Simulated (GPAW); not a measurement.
# Si (I4_1/amd) in GPAW: convergence with bands over the usual count

Aim: find how far bands over the usual count must go before the results for Si settle, at PBE. This setting moves, with any that are tied to it; all else stays.

Program: GPAW 26.7.0. These are calculated values, not measurements. Logs are shortened: lines on timing, memory, paths and dates and some standing lists are left out, and cuts for length are marked. The log counts tension as positive stress, the text compression.

### 1 Starting point

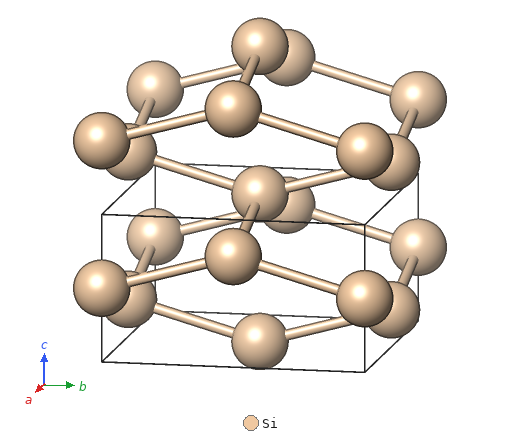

The structure, seen slightly off an axis (silicon light orange).

This isn't the form of Si at room conditions, which is diamond.

### 2 With bands over the usual count 0.72

run.py

```python
from ase.dft.bandgap import bandgap
from ase.io import read, write
from ase.units import GPa
from gpaw import GPAW, PW

atoms = read('Si.xyz')

calc = GPAW(mode=PW(600),
            xc='PBE',
            kpts={'size': (9, 9, 9), 'gamma': True},
            occupations={'name': 'fermi-dirac', 'width': 0.05},
            nbands=8,
            convergence={'density': 1e-05, 'energy': 1e-05},
            maxiter=100,
            txt='gpaw.txt')
atoms.calc = calc
energy = atoms.get_potential_energy()
forces = atoms.get_forces()
stress = atoms.get_stress()
calc.write('gs.gpw')
write('result.traj', atoms)
print(f'Energy: {energy:.6f} eV')
print('Forces (eV/A):')
print(forces.round(4))
print('Stress (GPa):', (stress / GPa).round(3))
print('Fermi level:', round(calc.get_fermi_level(), 4), 'eV')
print(f'Gap: {bandgap(calc)[0]:.4f} eV, direct: {bandgap(calc, direct=True)[0]:.4f} eV')
```

Si.xyz

```xyz
2
Lattice="-2.3713723045 2.3713723045 1.3292653899 2.3713723045 -2.3713723045 1.3292653899 2.3713723045 2.3713723045 -1.3292653899" Properties=species:S:1:pos:R:3 pbc="T T T"
Si     0.0000000000      0.0000000000      1.3292653899
Si     2.3713723045      0.0000000000      0.6646326950
```

Potentials or basis: GPAW PAW data sets (gpaw-data 1.2.1), pw.

Run with:

```sh
> OMP_NUM_THREADS=1 python run.py
```

It took 11 s on 1 thread of Arm Neoverse V2, shared host; peak memory 0.14 GiB.

What came out:

* Free energy: -10.2159 eV
* Pressure: 3.8 GPa
* Band gap on the k mesh: none (metal or under the smearing width)

### 3 With bands over the usual count 0.8

Edit run.py of step 2 so:

```diff
@@ -11,3 +11,3 @@
             occupations={'name': 'fermi-dirac', 'width': 0.05},
-            nbands=8,
+            nbands=9,
             convergence={'density': 1e-05, 'energy': 1e-05},
```

Si.xyz is that of step 2.

Potentials or basis: GPAW PAW data sets (gpaw-data 1.2.1), pw.

Run with:

```sh
> OMP_NUM_THREADS=1 python run.py
```

Run time: 12 s. Hardware: 1 thread of Arm Neoverse V2, shared host; peak memory 0.15 GiB.

Results (log left out):

* Free energy: -10.2159 eV
* Pressure: 3.8 GPa
* Band gap on the k mesh: none (metal or under the smearing width)

### 4 With bands over the usual count 0.9

Edit run.py of step 3 so:

```diff
@@ -11,3 +11,3 @@
             occupations={'name': 'fermi-dirac', 'width': 0.05},
-            nbands=9,
+            nbands=10,
             convergence={'density': 1e-05, 'energy': 1e-05},
```

Si.xyz is that of step 3.

Run with:

```sh
> OMP_NUM_THREADS=1 python run.py
```

Run time: 13 s. Hardware: 1 thread of Arm Neoverse V2, shared host; peak memory 0.15 GiB.

The run converged. Its results:

- Free energy: -10.2159 eV
- Pressure: 3.8 GPa
- Band gap on the k mesh: none (metal or under the smearing width)

### 5 With bands over the usual count 1

Edit run.py of step 4 so:

```diff
@@ -11,3 +11,3 @@
             occupations={'name': 'fermi-dirac', 'width': 0.05},
-            nbands=10,
+            nbands=11,
             convergence={'density': 1e-05, 'energy': 1e-05},
```

Si.xyz is that of step 4.

Run with:

```sh
> OMP_NUM_THREADS=1 python run.py
```

Run time: 14 s. Hardware: 1 thread of Arm Neoverse V2, shared host; peak memory 0.15 GiB.

It converged, with:

```
Free energy            : -10.2159 eV
Pressure               : 3.8 GPa
Band gap on the k mesh : none (metal or under the smearing width)
```

### 6 With bands over the usual count 1.3

Edit run.py of step 5 so:

```diff
@@ -11,3 +11,3 @@
             occupations={'name': 'fermi-dirac', 'width': 0.05},
-            nbands=11,
+            nbands=15,
             convergence={'density': 1e-05, 'energy': 1e-05},
```

Si.xyz is that of step 5.

Potentials or basis: GPAW PAW data sets (gpaw-data 1.2.1), pw.

Run with:

```sh
> OMP_NUM_THREADS=1 python run.py
```

Run time: 19 s. Hardware: 1 thread of Arm Neoverse V2, shared host; peak memory 0.16 GiB.

It converged, with:

```yaml
Free_energy: -10.2159 eV
Pressure: 3.8 GPa
Band_gap_on_the_k_mesh: none (metal or under the smearing width)
```

### 7 With bands over the usual count 1.7

Edit run.py of step 6 so:

```diff
@@ -11,3 +11,3 @@
             occupations={'name': 'fermi-dirac', 'width': 0.05},
-            nbands=15,
+            nbands=19,
             convergence={'density': 1e-05, 'energy': 1e-05},
```

Si.xyz is that of step 6.

Run with:

```sh
> OMP_NUM_THREADS=1 python run.py
```

Run time: 24 s. Hardware: 1 thread of Arm Neoverse V2, shared host; peak memory 0.16 GiB.

The run converged. Its results:

| Property | Result |
| --- | --- |
| Free energy | -10.2159 eV |
| Pressure | 3.8 GPa |
| Band gap on the k mesh | none (metal or under the smearing width) |

### 8 With bands over the usual count 2.5

Edit run.py of step 7 so:

```diff
@@ -11,3 +11,3 @@
             occupations={'name': 'fermi-dirac', 'width': 0.05},
-            nbands=19,
+            nbands=28,
             convergence={'density': 1e-05, 'energy': 1e-05},
```

Si.xyz is that of step 7.

Potentials or basis: GPAW PAW data sets (gpaw-data 1.2.1), pw.

Run with:

```sh
> OMP_NUM_THREADS=1 python run.py
```

gpaw.txt:

```text
__  _  _
 | _ |_)|_||  |
 |__||  | ||/\| - 26.7.0

Input parameters:
  mode=PW(ecut=600.0),
  convergence={'density': 1e-05, 'energy': 1e-05},
  kpts=MonkhorstPack(size=(9, 9, 9), gamma=True),
  maxiter=100,
  nbands=28,
  occupations=Occupations(name='fermi-dirac', width=0.05),
  xc=XC(name='PBE')

Diagonalizing LCAO Hamiltonian
Converting LCAO to pw mode

       Si    Si

Atoms  # Å, Bohr magnetons
|   | symbol |        x |        y |        z |    initial magnetic moments |
|---|--------|----------|----------|----------|-----------------------------|
| 0 |     Si | 0.000000 | 0.000000 | 1.329265 | ( 0.0000,  0.0000,  0.0000) |
| 1 |     Si | 2.371372 | 0.000000 | 0.664633 | ( 0.0000,  0.0000,  0.0000) |

Unit cell  # Å
| periodic |         x |         y |         z |  lengths |     angles |
|----------|-----------|-----------|-----------|----------|------------|
|      yes | -2.371372 |  2.371372 |  1.329265 | 3.607459 |  97.803451 |
|      yes |  2.371372 | -2.371372 |  1.329265 | 3.607459 |  97.803451 |
|      yes |  2.371372 |  2.371372 | -1.329265 | 3.607459 | 136.756567 |

Number of symmetries: 8
Symmetry operations  # r_c * U_cc + t_c -> r_c
|   | kind |            matrix            |
|---|------|------------------------------|
| 0 |  σ   |  1, 1, 1,  0, 0,-1,  0,-1, 0 |
| 1 |  E   |  1, 0, 0,  0, 1, 0,  0, 0, 1 |
| 2 |  C2  |  0, 1, 0,  1, 0, 0, -1,-1,-1 |
| 3 |  S4  |  0, 0, 1, -1,-1,-1,  0, 1, 0 |
| 4 |  σ   |  0, 0,-1,  1, 1, 1, -1, 0, 0 |
| 5 |  C2  |  0,-1, 0, -1, 0, 0,  0, 0,-1 |
| 6 |  C2  | -1, 0, 0,  0,-1, 0,  1, 1, 1 |
| 7 |  S4  | -1,-1,-1,  0, 0, 1,  1, 0, 0 |

BZ-sampling:
  Number of BZ points: 729
  Number of IBZ points: 75

  Monkhorst-Pack size: [9, 9, 9]
  Monkhorst-Pack shift: [0, 0, 0]

K-points  # in reciprocal-cell coordinates
|     |                                coordinates |     weight |
|-----|--------------------------------------------|------------|
|   0 | (  0.00000000,   0.00000000,   0.00000000) | 0.00137174 |
|   1 | (  0.11111111,  -0.11111111,   0.00000000) | 0.00548697 |
|   2 | (  0.11111111,  -0.11111111,   0.11111111) | 0.00548697 |
|   3 | (  0.11111111,   0.00000000,   0.00000000) | 0.01097394 |
|   4 | (  0.11111111,   0.11111111,  -0.11111111) | 0.00274348 |
|   5 | (  0.22222222,  -0.22222222,   0.00000000) | 0.00548697 |
|   6 | (  0.22222222,  -0.22222222,   0.11111111) | 0.01097394 |
|   7 | (  0.22222222,  -0.22222222,   0.22222222) | 0.00548697 |
|   8 | (  0.22222222,  -0.11111111,   0.00000000) | 0.02194787 |
|   9 | (  0.22222222,  -0.11111111,   0.11111111) | 0.01097394 |
| ... |                                            |            |
|  74 | (  0.44444444,   0.44444444,   0.44444444) | 0.01097394 |

Plane wave coefficients: 1009
Cutoff: 600.0 eV

Spin-components: 1 (collinear spins)
Bands:           28
Projectors:      10
Spin-degeneracy: 2
Datatype:        complex128

Parallelization:
  kpt:    1
  domain: 1
  band:   1

Density:
  Valence electrons: 8.0
  Components: 1
  Grid points: [21 21 21]
  Charge: 0.0  # |e|

Potential:
  Grid points: [21 21 21]

species:
  Si:
    name:    Silicon
    Z:       14.0
    valence: 4
    core:    10
    charge:  0.0  # [|e|]
    compensation charges:
      type: gauss
      rc: 0.33  # [Å]
      lmax: 2
    cutoffs:
      filter: 1.86  # [Å]
      core: 2.06  # [Å]
    projectors
    | kind |    occ | energy [eV] | rcut [Å] |
    |------|--------|-------------|----------|
    |   3s |  2.000 |     -10.812 |    1.058 |
    |   3p |  2.000 |      -4.081 |    1.058 |
    |    s |        |      16.399 |    1.058 |
    |    p |        |      23.130 |    1.058 |
    |    d |        |       0.000 |    1.058 |

    Using partial waves for Si as LCAO basis

Reference energy: -15772.688500  # eV

eigensolver:
  PPCG
  Converge bands: occupied
  niter=2

density mixing:
  MSR1-Mixer
  Pratt-step length: 0.05
  Maximum mixing coefficient: 0.75
  Old densities: 10
  SVD Regularization: 0.005
  Good broyden scale: 1.0
  Trust region scale: 1.0
  Backstep threshold: 4.0
  History deletion threshold: 6.0
  Fourier metric: weight=20.0, sigma=0.015

occupation numbers:
  Fermi-Dirac:
    width: 0.0500  # eV

poisson solver:
  ecut: 4800.0  # eV

xc functional:
  name: PBE with 2 nearest neighbor stencil

convergence criteria:
- Maximum integral of absolute [dens]ity change: 1e-05 electrons / valence electron
- Maximum [total energy] change in last 3 cyles: 1e-05 eV / valence electron
- Maximum integral of absolute [eigenst]ate change: 4e-08 eV^2 / valence electron
maximum number of iterations: 100

SCF iterations
|iter     | |      energy | eigst |  dens |
|---------|-|-------------|-------|-------|
|iter:   1| |  -10.176763 | -0.15 |       |
|iter:   2| |  -10.180932 | -3.65 | -1.09 |
|iter:   3| |  -10.209629 | -3.43 | -1.11 |
|iter:   4| |  -10.213204 | -4.25 | -1.61 |
|iter:   5| |  -10.213198 | -6.85 | -2.77 |
|iter:   6| |  -10.213198c| -9.50c| -3.74 |
|iter:   7| |  -10.213198c| -7.50c| -4.19 |
|iter:   8| |  -10.213198c| -8.80c| -4.91 |
|iter:   9| |  -10.213198c|-10.06c| -5.86c|

Converged in 9 steps
Energy contributions relative to reference atoms: (reference = -15772.688500)

Energy contributions:
  Kinetic:          12.298058
  Coulomb:          -9.061737
  Zero:             -0.035172
  External:          0.000000
  Xc:              -13.411608
  Entropy:          -0.005480
  Spinorbit:         0.000000
  ----------------------------
  Free energy:     -10.215938
  Extrapolated:    -10.213198

dipole moment: (-0.851548, -9.480213, 2.895715)  # |e|*Ang

Fermi level: 8.738
Eigenvalues  # (at kpt = [0.000, 0.000, 0.000])
| band index |      eig [eV] | occ [0-2] |
|------------|---------------|-----------|
|          0 |        -5.200 |     2.000 |
|          1 |         6.268 |     2.000 |
|          2 |         6.268 |     2.000 |
|          3 |         6.969 |     2.000 |
|          4 |        10.266 |     0.000 |
|          5 |        16.250 |     0.000 |
|          6 |        17.851 |     0.000 |
|          7 |        17.871 |     0.000 |
|          8 |        17.871 |     0.000 |
|          9 |        18.984 |     0.000 |
|         10 |        19.438 |     0.000 |
|         11 |        21.859 |     0.000 |
|        ... |               |           |
|         27 |        47.895 |     0.000 |

No gap
No difference between direct/indirect transitions

Forces  # eV/Ang
|       x |       y |        z |
|---------|---------|----------|
| 0.00000 | 0.00000 | -0.00000 |  # Si   0
| 0.00000 | 0.00000 |  0.00000 |  # Si   1

Stress tensor  # eV/Ang^3
|         x |         y |         z |
|-----------|-----------|-----------|
| -0.025160 |  0.000000 | -0.000000 |
|  0.000000 | -0.025160 | -0.000000 |
| -0.000000 | -0.000000 | -0.020048 |

# Writing to gs.gpw (mode='')
```

It took 34 s on 1 thread of Arm Neoverse V2, shared host; peak memory 0.17 GiB.

What came out:

```
Free energy            : -10.2159 eV
Pressure               : 3.8 GPa
Band gap on the k mesh : none (metal or under the smearing width)
```

### 9 Result

```csv
bands over the usual count,"energy less the tightest run, at zero smearing (meV/atom)",SCF cycles,CPU time (s),peak memory (GiB)
0.72,0.00,8,11,0.14
0.8,0.00,8,12,0.15
0.9,0.00,8,13,0.15
1,0.00,8,14,0.15
1.3,0.00,9,19,0.16
1.7,0.00,9,24,0.16
2.5,0.00,9,34,0.17
```

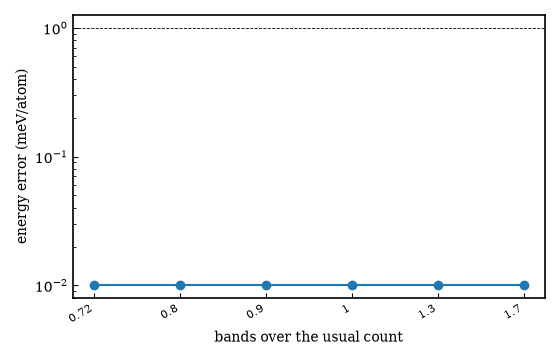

Size of the energy error against the tightest run, which is left out; errors under 0.01 meV/atom are drawn at 0.01, and the dashed line marks 1 meV/atom.

Against the tightest run, the energy stays within 1 meV/atom from 0.72 on. The tightest run that finished is the yardstick and may itself not be fully converged.
